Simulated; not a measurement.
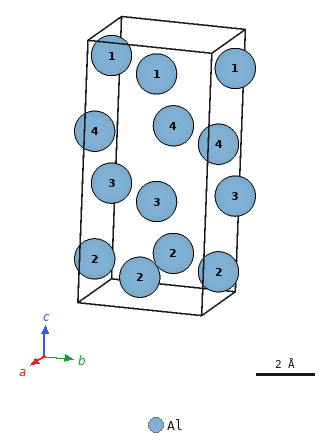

Fig. 1: The structure (spheres-only view of the cell 2 times as large as that of the calculation, set on its symmetry axes, seen slightly off an axis; atoms are numbered from 1 in the order of the input). An atom can appear more than once, as a periodic image.

**Al: single-point calculation**

Al (C2/m, 4 atoms in the cell), computed with DFT, PBE, plane waves, PAW, PAW set soft_1, no spin polarisation.

The structure derives from a Materials Project entry. Some settings of this run were made unusual or wrong on purpose. Figures and captions count atoms from 1; the log counts them from 0 in places.

**Output**
```
Warning: basis.ecutrho_ratio = 1 (ecutrho = 420 eV) is below the records' recommended 1680 eV
settings of this run that can trade accuracy for cost: basis.ecutrho_ratio < 4. Do not mix this run's numbers with those of runs without the same settings; the input reference describes each key
Engine: dft, aarch64-unknown-linux-gnu
Pseudopotentials: kind: paw
Pseudopotential: Al, paw, valence charge 3, recommended cutoff 420 eV (normal), [file]
Functional definition: PBE
  parameter kappa = 0.804
  parameter beta = 0.06672455060314922
  exchange = pbe_x(kappa = kappa, mu = beta*pi^2/3)
  correlation = pbe_c(beta = beta)
Crystal: 4 atoms, lattice volume = 67.705 Å³
Basis set: ecut = 420 eV, 1335 PW (Γ), exchange–correlation on 32×32×96 points (8 copies of the dense FFT grid, shifted against one another)
Bands: 10, of which v1, the nominal top of the filled ones, is band 6 counted from 1 (5 counted from 0)
Symmetry: 4 space group operations
Space group: C2/m (ITA 12), of the structure as read, at distance tolerance 4.1e-5 Å
k-points: 345 of 1280
Non-local potential: Al, projectors of the file, l = 0: 2, l = 1: 2, l = 2: 1
PAW form: soft (Blöchl's): semilocal exchange-correlation on the pseudo side does not see the compensation charge
PAW one-centre angular grid: Al, 110 points (default); XC on 64 Gauss nodes
Initial density: superposition of atomic densities (chi_scale 0.1, normalization cell)
Initial wavefunctions: pseudopotential atomic-orbital guess
Functional: x = pbe(κ = 0.804, μ = 0.2195149727645171), c = pbe(β = 0.06672455060314922)
SCF iter   1: F=—  HF=-2149.423972 eV  |F-HF|=—  |Δ(HF+E_count)|=         —  Δρ=2.22e-2  dr2=4.17e-1  ethr=3.10e-3  ⟨swp⟩=6.8  Hψ=60131  notcnv=0  defer=16
automatic band count: the SCF goes on with 14 bands, as 10 were too few: the levels above may hold too much charge
preconditioner: auto → none  [metal: Δε(μ)=0.003 eV  Ē_g=8.690 eV  σ=0.150 eV  W_gap=0.01  n_scr=4 (ndim 8)  ℏωp=15.6 eV  f_vac=0.000  D(μ)=1.65/eV (n_scr^D=6)  sad-step TF]
SCF iter   2: F=—  HF=-2149.358434 eV  |F-HF|=—  |Δ(HF+E_count)|=   6.55e-2  Δρ=1.45e-2  dr2=1.85e-1  ethr=3.10e-3  ⟨swp⟩=1.0  Hψ=7590  notcnv=0  defer=26
SCF iter   3: F=—  HF=-2149.282821 eV  |F-HF|=—  |Δ(HF+E_count)|=   7.56e-2  Δρ=1.28e-3  dr2=1.26e-2  ethr=1.55e-3  ⟨swp⟩=1.1  Hψ=4130  notcnv=0  defer=143
SCF iter   4: F=—  HF=-2149.281761 eV  |F-HF|=—  |Δ(HF+E_count)|=   1.06e-3  Δρ=7.24e-4  dr2=5.11e-3  ethr=1.05e-4  ⟨swp⟩=1.6  Hψ=4500  notcnv=0  defer=143
SCF iter   5: F=—  HF=-2149.281355 eV  |F-HF|=—  |Δ(HF+E_count)|=   4.06e-4  Δρ=3.82e-4  dr2=8.21e-4  ethr=4.26e-5  ⟨swp⟩=1.0  Hψ=4081  notcnv=0  defer=143
SCF iter   6: F=—  HF=-2149.281222 eV  |F-HF|=—  |Δ(HF+E_count)|=   1.34e-4  Δρ=9.59e-5  dr2=5.24e-5  ethr=6.84e-6  ⟨swp⟩=1.1  Hψ=4171  notcnv=0  defer=143
SCF iter   7: F=—  HF=-2149.281364 eV  |F-HF|=—  |Δ(HF+E_count)|=   1.42e-4  Δρ=1.83e-5  dr2=7.85e-7  ethr=4.37e-7  ⟨swp⟩=1.4  Hψ=5354  notcnv=0  defer=651
SCF iter   8: F=-2149.281364 eV  HF=-2149.281364 eV  |F-HF|=1.50e-8  |Δ(HF+E_count)|=   2.22e-8  Δρ=2.99e-6  dr2=1.93e-8  ethr=8.33e-10  ⟨swp⟩=8.3  Hψ=24956  notcnv=0
SCF 1 converged in 8 iterations: F = -2149.281364 eV  dr2 = 1.93e-8
  greatest PAW one-centre occupation: 0.475 electrons in one spin orbital (limit 2), on the Al atom at site 1 (counted from 0), in its partial waves of l = 0
SCF converged after 8 iterations
Free energy (F): -2149.281364 eV
Harris-Foulkes:  -2149.281364 eV  (|F-HF|=1.50e-8)
Internal energy: -2149.262552 eV  (E = F + TS)
E sigma→0 (E₀):  -2149.271958 eV
Entropy (-TS):   -0.018812 eV (-4.703 meV/atom)
Fermi energy:    7.624356 eV
--- Per-component energies (eV) ---
  E_band       = 39.755730
  E_kinetic    = 88.963055
  E_local      = 38.746746  (includes V_loc(G=0)·N_el)
  E_nonlocal   = 41.148290
  E_hartree    = 0.505772
  E_xc         = -150.243073
  E_vxc        = -115.919961  (∫ρ·V_xc dr)
  E_paw        = -1877.824315  (= ΣΔE_a)
  E_vpaw       = -14.196112  (= ΣTr[D̂ρ^β])
  E_aug_tail   = 0.002209  (compensation charges beyond the density's cutoff)
  E_ewald      = -290.561236
  E_smearing   = -0.018812  (= −TS)
  E_closure    = 0.000000  (closes the sum)
  Σ components = -2149.281364   (vs F -2149.281364, Δ=0.00e0)
--- Forces (eV/Å), atoms counted from 1 ---
  atom   1  Al    -0.60293568    -1.15250954    -1.15250954
  atom   2  Al     0.60293568     1.15250954     1.15250954
  atom   3  Al    -0.02539385    -0.04221081    -0.04221081
  atom   4  Al     0.02539385     0.04221081     0.04221081
  max |Σ_I F_I| component: 2.15e-16 eV/Å
--- Stress (GPa, compression-positive) ---
        0.174392       2.003651       2.003651
        2.003651       4.226632       3.590050
        2.003651       3.590050       4.226632
  P = ⅓ Tr σ = 2.8759 GPa (28.759 kbar)
--- Band table (eV; the first three rows and the last of 345) ---
  k-point 0: bands = ["-3.2889", "-1.5424", "-1.5231", "3.3927", "3.8409", "11.6225", "11.9082", "15.8921", "16.0522", "16.3826", "16.5224", "17.5071", "17.7940", "17.8291"]
  k-point 1: bands = ["-3.2184", "-2.1620", "-0.7675", "2.3118", "5.0435", "9.9327", "13.6537", "15.8523", "16.0107", "16.4872", "16.6016", "17.4128", "17.6671", "18.0234"]
  k-point 2: bands = ["-3.0077", "-2.6523", "0.1312", "1.1602", "6.5584", "8.1980", "15.4540", "15.8047", "15.9603", "16.7002", "16.7079", "17.3728", "17.4862", "17.6783"]
  k-point 344: bands = ["3.7041", "4.0365", "4.0736", "4.4150", "6.6519", "7.0071", "7.6236", "7.9027", "9.6457", "10.4468", "11.0949", "11.6034", "12.6623", "13.0441"]
settings of this run that can trade accuracy for cost: basis.ecutrho_ratio < 4. Do not mix this run's numbers with those of runs without the same settings; the input reference describes each key
```

This output came from the following input.

**The input**
```yaml
crystal:
  lattice:
    - [-1.6174623135, 1.6174623135, -1.6174623135]
    - [-1.6174623135, -1.6174623135, 1.6174623135]
    - [-0.9704773881, 6.4698492542, 6.4698492542]
  atoms:
    - { symbol: Al, position: [-0.2625, -0.2625, 0.875] }
    - { symbol: Al, position: [0.4625, 0.4625, 0.125] }
    - { symbol: Al, position: [-0.1125, -0.1125, 0.375] }
    - { symbol: Al, position: [0.3125, 0.3125, 0.625] }
basis:
  ecutwfc: 420
  ecutrho_ratio: 1
kpoints:
  mp_grid: { grid: [16, 16, 5] }
hamiltonian:
  xc: pbe
  pseudopotentials: { kind: paw, paw: { folder: soft_1 } }
scf:
  occupations: { method: gaussian, width: 0.15 }
  max_iter: 100
output:
  forces: true
  eigenvalues: true
  stress: true
```

Run as:
```bash
dft run input.yaml --threads 2 --pin off --max-ram 4096MiB --backend cpu --events-out ev --progress --plain --runs-dir out
```

**What the run reported**

```tsv
quantity	value
outcome	converged
space group (tolerance 0.01 Å)	C2/m (12)
electrons treated	12
free energy	−2149.2814 eV
Fermi energy	7.624 eV
gap on the k-point mesh	none (metallic)
pressure	2.88 GPa
largest force (length of the vector)	1.738 eV/Å
hardware	2 threads of Arm Neoverse N1, 98 GiB of memory available, shared host
wall time	26 s (CPU time 52 s)
peak memory	0.74 GiB
```

**Notes**

A setting was made wrong on purpose: a density cutoff below the usual four times the waves' (`basis.ecutrho_ratio`). It hardly changed the energy here: the run converged to that of the sound run within 1 meV per atom. The program warns: the cutoff is below the recommended one.
